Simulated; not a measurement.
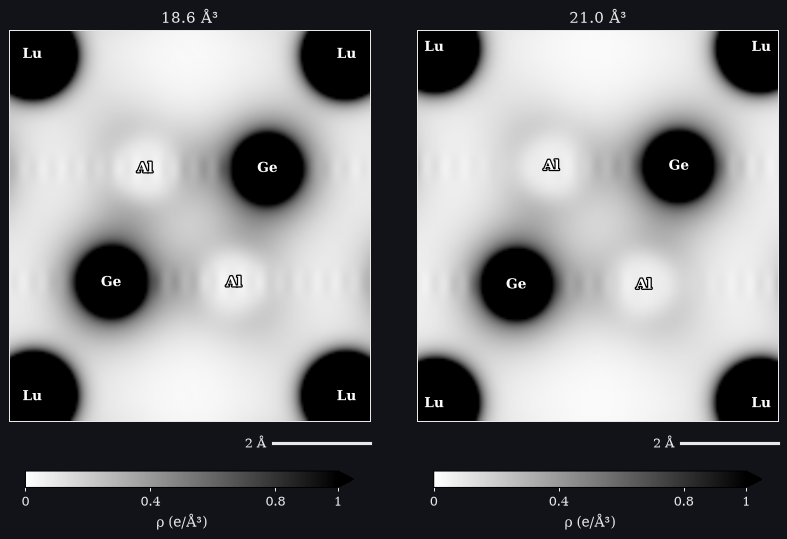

LuAl2Ge2. The valence charge density (pseudo) of cells scaled evenly to different volumes (given per atom above each panel), on the (110) plane of each (indices in the axes of the cell below), at one length scale and on one colour scale.

Computed with Kohn-Sham DFT of a periodic cell, PBE, built-in PAW.

The largest cell:

```
Lu Ge Al
1.0
     4.24159    0.00000    0.00000
    -2.12079    3.67332    0.00000
     0.00000    0.00000    6.74474
Lu Ge Al
1 2 2
Direct
  0.00000 0.00000 0.00000
  0.66667 0.33333 0.74863
  0.33333 0.66667 0.25137
  0.66667 0.33333 0.35850
  0.33333 0.66667 0.64150
```

| volume (Å³/atom) | Al–Ge contact in the plane (Å) | ρ at its midpoint (e/Å³) | pressure (GPa) | 
| --- | --- | --- | --- |
| 18.64 | 2.453 | 0.404 | 8.5 | 
| 19.43 | 2.487 | ? | ? | 
| 21.02 | 2.553 | 0.351 | −1.8 | 

Question: What values belong in the row with question marks?

Answer: Over the known rows ln ρ falls by 1.41 per Å of Al–Ge distance (the line through the two), which gives 0.385 e/Å³ at 2.487 Å; the calculation gives 0.385 e/Å³. For the pressure, a straight line in volume between the neighbouring rows gives 5.1 GPa; the calculation gives 4.3, lower because pressure rises ever faster on compression.

Cost: 3 timed runs behind this (PBE single point; inputs of 5 atoms) needed 2.1 to 2.7 s of wall time each, on 2 threads of Intel Xeon Platinum 8581C (Emerald Rapids). Launch command: `dft run input.yaml --threads 2 --pin off --max-ram 5120MiB --backend cpu --events-out ev --progress --plain --runs-dir out`. The hosts were shared, and the program was a development build.
